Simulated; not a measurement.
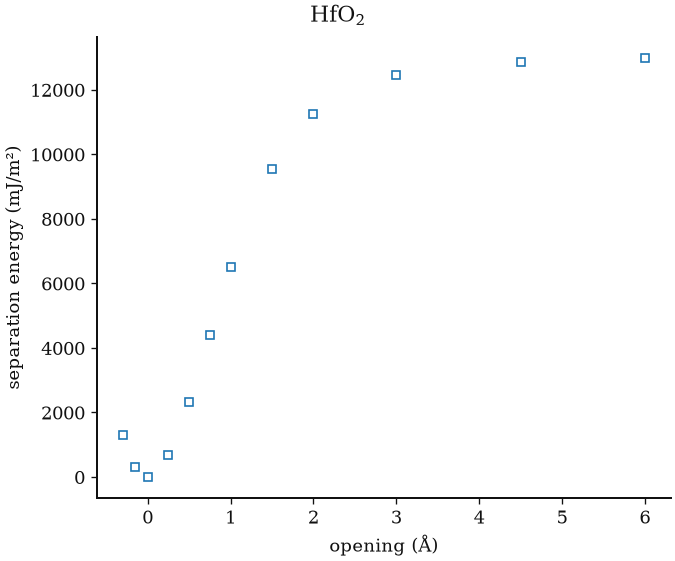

The picture above shows the separation energy against opening for HfO₂, space group P4_2/nmc (No. 137).

Starting cell:
```
CELL_PARAMETERS angstrom
-3.60430 0.00000 0.00000
0.00000 -3.60430 0.00000
0.00000 0.00000 10.52793
ATOMIC_POSITIONS crystal
Hf 0.50000 0.50000 0.20170
Hf 0.50000 0.50000 0.70170
Hf 0.00000 0.00000 0.45170
Hf 0.00000 0.00000 0.95170
O 0.00000 0.50000 0.29833
O 0.00000 0.50000 0.79833
O 0.50000 0.00000 0.35507
O 0.50000 0.00000 0.85507
O 0.50000 0.00000 0.10507
O 0.50000 0.00000 0.60507
O 0.00000 0.50000 0.04833
O 0.00000 0.50000 0.54833
```

Calculation: rigid opening of a crystal across a plane by lengthening cell vector c along the normal, one cut a cell, unrelaxed, by plane-wave density functional theory with PAW datasets, free energies less that of the undisturbed cell; scalar-relativistic. Level: PBE, no spin polarisation.

```tsv
setting	value
wave cutoff	420 eV
k mesh	6×6×2
occupations	Gaussian
smearing width	0.05 eV
k shift	(0, 0, 0) (mesh steps)
start	relaxed
height of the cut	0 (fraction of cell vector c)
```

From this curve and the settings, what does the calculation give for the traction and gap on the k mesh at the same points?

The traction goes from −92 GPa at opening −0.30 Å to 1 GPa at 6.00 Å, not monotonically, with a high of 87 GPa at 0.75 Å. The gap on the k mesh is closed at 6 of the 12 points and is largest, 4.670 eV, at 0.00 Å.

```tsv
opening (Å)	traction (GPa)	gap on the k mesh (eV)
-0.30	-92	3.651
-0.15	-42	4.248
0.00	0	4.670
0.25	50	3.555
0.50	78	2.034
0.75	87	0.576
1.00	78	0.000
1.50	45	0.000
2.00	24	0.000
3.00	5	0.000
4.50	1	0.000
6.00	1	0.000
```

Limits of the calculation: gap closes along the scan on a mesh chosen for the insulator.

Run times: 12 of the runs behind this (PBE single point; inputs of 12 atoms) took 6.2 to 46 s of wall time each (median 23 s), on 2 threads of Arm Neoverse V2. Launch command: `dft run input.yaml --threads 2 --pin off --max-ram 5120MiB --backend cpu --events-out ev --progress --plain --runs-dir out`. The hosts were shared, and the program was a development build.
